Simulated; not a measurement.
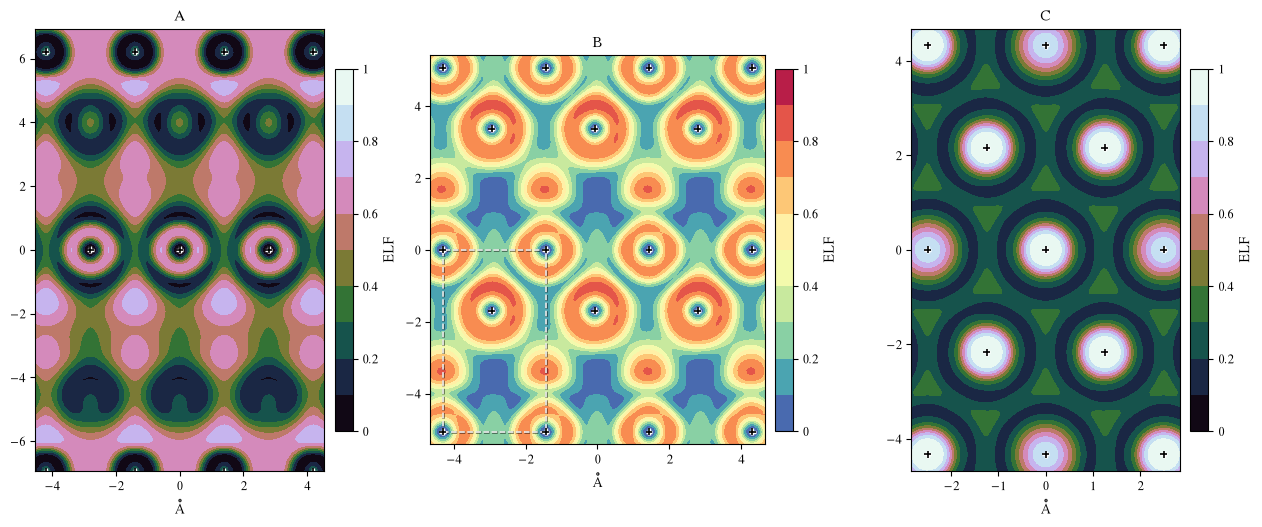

The ELF of 3 systems, each on a plane through atoms (crosses mark nuclei in the plane).

These are results of DFT PBEsol, scalar-relativistic, plane waves, PAW, not measurements.

System 1: TiAl, the (011) plane of the conventional cell. Space group P4mm; not relaxed (largest force 1.0 eV/Å); computed pressure about −4 GPa in this cell; computed without spin polarisation.

```xyz
6
Lattice="2.7952 0.0000 0.0000 0.0000 2.7952 0.0000 0.0000 0.0000 12.8662" Properties=species:S:1:pos:R:3 pbc="T T T"
Ti    0.0000    0.0000    9.0872
Ti    0.0000    0.0000    1.0097
Ti    0.0000    0.0000    5.0484
Al    1.3976    1.3976   11.1065
Al    1.3976    1.3976    3.0291
Al    1.3976    1.3976    7.0678
```

System 2: FeCo$_{3}$, the (111) plane of the conventional cell. Space group Pm-3m; a cell that goes back to a database of computed crystals (as listed there, or changed since), not necessarily the ambient phase; computed pressure about −8 GPa in this cell; spin-polarised.

System 3: TaN, the (110) plane of the conventional cell. Space group P3m1; changed on purpose from its base cell (all N atoms moved +0.075 Å, as atom 2 towards its neighbour atom 2 (N) at 2.871 A); not relaxed (largest force 1.1 eV/Å).

```yaml
crystal:
  lattice:
    - [2.92399, 0.00000, 0.00000]
    - [-1.46199, 2.53225, 0.00000]
    - [0.00000, 0.00000, 2.87073]
  atoms:
    - { symbol: Ta, position: [0.33333, 0.66667, 0.50000] }
    - { symbol: N, position: [0.00000, 0.00000, 0.97387] }
```

**Match each panel to its system.**

Panel A is system 1, TiAl: the plane holds Ti and Al. Al–Al (2.80 Å): the ELF peaks at about 0.70 between the atoms. Panel B is system 3, TaN: the plane holds Ta and N. Ta–N (2.17 Å): the ELF peaks at about 0.80 in the valence shell of N, 0.7 Å from its nucleus, and is about 0.20 at the midpoint (no shared electron pair shows on this line). Panel C is system 2, FeCo$_{3}$: the plane holds Fe and Co. Fe–Co (2.50 Å): the ELF is about 0.25 at the midpoint: no localised pair shows between them.

Timing: 3 timed runs behind this (PBEsol single point; inputs of 2 to 6 atoms) took 15 to 28 s of wall time each, on 1 to 2 threads of Intel Xeon 6975P-C (Granite Rapids). Launch command of the longest: `dft run input.yaml --threads 1 --pin off --max-ram 2560MiB --backend cpu --events-out ev --progress --plain --runs-dir out`. The hosts were shared, and the program was a development build.
